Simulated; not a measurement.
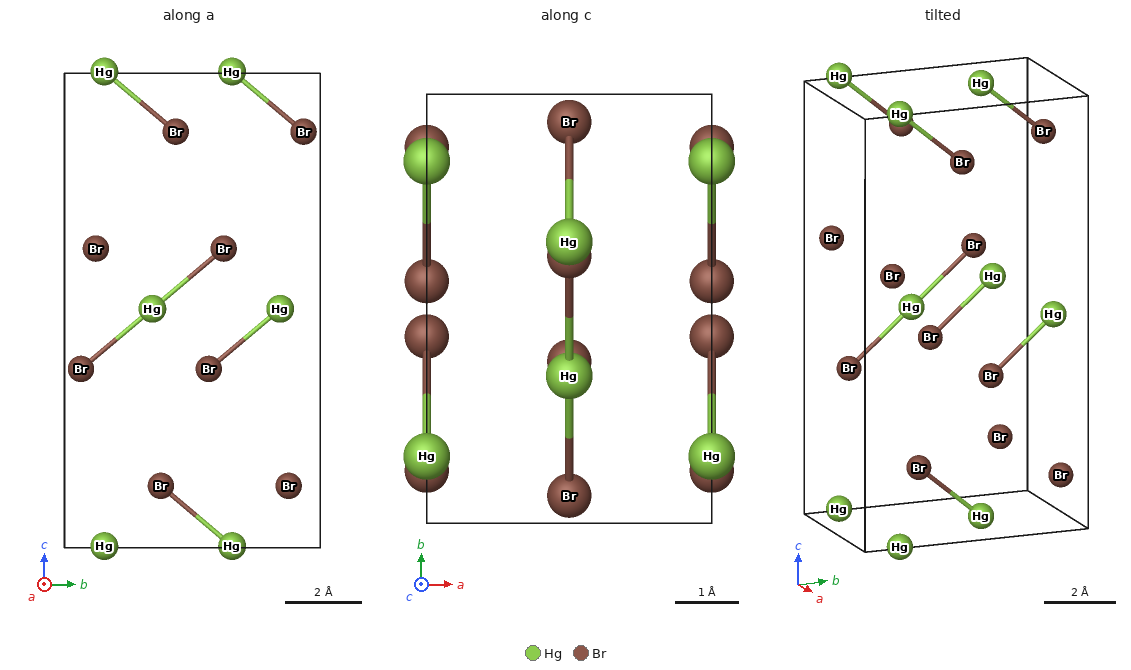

This ball-and-stick model is shown along the a axis, along the c axis and slightly off an axis. The conventional unit cell is outlined; an atom on or near a face, edge or corner is repeated at each equivalent position.

The structure is one of HgBr2. It belongs to space group Cmc2_1 (No. 36) and has a base-centred orthorhombic lattice. With Z = 4, the cell contains 4 Hg, 8 Br. Neighbours within bonding distance: Hg 2 and Br 1.

It derives from a structure based on an entry of the Crystallography Open Database. The picture shows the end point of a geometry optimisation with DFT PBEsol, scalar-relativistic, plane waves, PAW.

Run time: the PBEsol cell relaxation behind this (6 atoms in its input) took 2.1 min (wall time) on 2 threads of Arm Neoverse N1, with a peak memory of 0.51 GiB. The host was shared with other jobs. The program was a development build.
